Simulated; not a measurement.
System: Ti2O (slab).

Input

```
crystal:
  lattice:
    - [2.9789705482, 0.0, 0.0]
    - [0.0, 7.050796501, 0.0]
    - [0.0, 0.0, 26.9578126456]
  atoms:
    - { symbol: Ti, position: [0.5, 0.787116143, 0.2782124833] }
    - { symbol: Ti, position: [0.0, 0.4806448546, 0.3174752716] }
    - { symbol: O, position: [0.5, 0.2677609977, 0.3304549266] }
    - { symbol: Ti, position: [0.0, 0.0548771407, 0.3434345816] }
    - { symbol: Ti, position: [0.5, 0.7484058523, 0.38269737] }
    - { symbol: O, position: [0.0, 0.5355219953, 0.395677025] }
    - { symbol: Ti, position: [0.5, 0.3226381384, 0.40865668] }
    - { symbol: Ti, position: [0.0, 0.01616685, 0.4479194683] }
    - { symbol: O, position: [0.5, 0.803282993, 0.4608991233] }
    - { symbol: Ti, position: [0.0, 0.590399136, 0.4738787783] }
    - { symbol: Ti, position: [0.5, 0.2839278476, 0.5131415667] }
    - { symbol: O, position: [0.0, 0.0710439907, 0.5261212217] }
    - { symbol: Ti, position: [0.5, 0.8581601337, 0.5391008767] }
    - { symbol: Ti, position: [0.0, 0.5516888453, 0.578363665] }
    - { symbol: O, position: [0.5, 0.3388049883, 0.59134332] }
    - { symbol: Ti, position: [0.0, 0.1259211314, 0.604322975] }
    - { symbol: Ti, position: [0.5, 0.819449843, 0.6435857634] }
    - { symbol: O, position: [0.0, 0.606565986, 0.6565654184] }
    - { symbol: Ti, position: [0.5, 0.393682129, 0.6695450734] }
    - { symbol: Ti, position: [0.0, 0.0872108406, 0.7088078617] }
    - { symbol: O, position: [0.5, 0.8743269837, 0.7217875167] }
basis:
  ecutwfc: 420
kpoints:
  mp_grid: { grid: [12, 5, 1] }
hamiltonian:
  xc: pbe
scf:
  occupations: { method: gaussian, width: 0.1 }
output:
  forces: true
  eigenvalues: true
  write_density: true
  write_potential: true
  elf: true
  volumetric_format: npy
relax:
  adjacent_minimum: "off"
  f_tol: 0.02
  max_steps: 60
efield:
  axis: 3
  dipole_correction: true
  ramp_width: 0.04
```

Run with:

```sh
dft run input.yaml --threads 4 --pin off --max-ram 10240MiB --backend cpu --events-out ev --progress --plain --runs-dir out
```

The fields are those of the run's last geometry, not of the input's.

Computed without spin polarisation.

These are results of DFT PBE, scalar-relativistic, plane waves, PAW, not measurements.

Q: Predict the valence pseudo-density and electron localisation function between the atoms.

A: Ti–Ti (2.74 Å): the density is about 0.25 e/Å³ at the midpoint; the ELF is about 0.30 at the midpoint: no localised pair shows between them.
Ti–O (2.04 Å): ρ at the midpoint is about 0.53 e/Å³; the ELF peaks at about 0.85 in the valence shell of O, 0.6 Å from its nucleus, and is about 0.15 at the midpoint (no shared electron pair shows on this line).
Ti–O (2.12 Å): ρ is about 0.44 e/Å³ halfway; the ELF peaks at about 0.85 in the valence shell of O, 0.6 Å from its nucleus, and is about 0.10 at the midpoint: no shared electron pair shows on this line.
Ti–O (2.14 Å): ρ at the midpoint is about 0.42 e/Å³; the ELF peaks at about 0.85 in the valence shell of O, 0.6 Å from its nucleus, and is about 0.10 at the midpoint: no localised pair shows between them.

Q: Does the calculation give a band gap?

A: It has no gap at the Fermi level in this calculation.

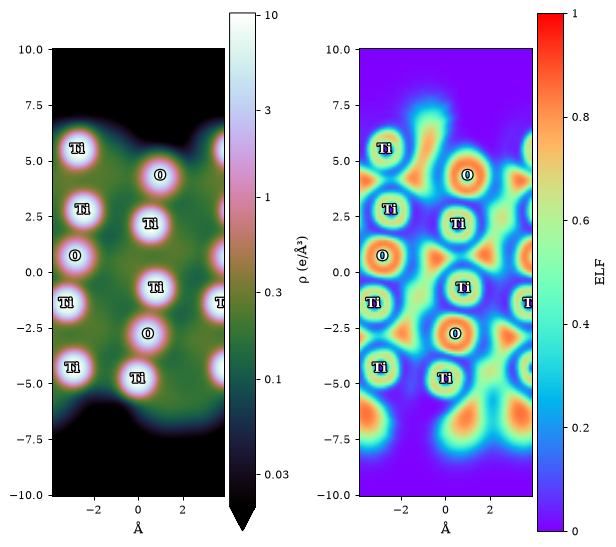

Computed valence pseudo-density and electron localisation function on the (100) plane of the calculation cell, a cut from vacuum to vacuum, in this order. 

Cost: the PBE relaxation behind this (21 atoms in its input) needed 8 min (wall time) on 4 threads of Arm Neoverse V2, with a peak memory of 2.3 GiB. The host was shared with other jobs. The program was a development build.
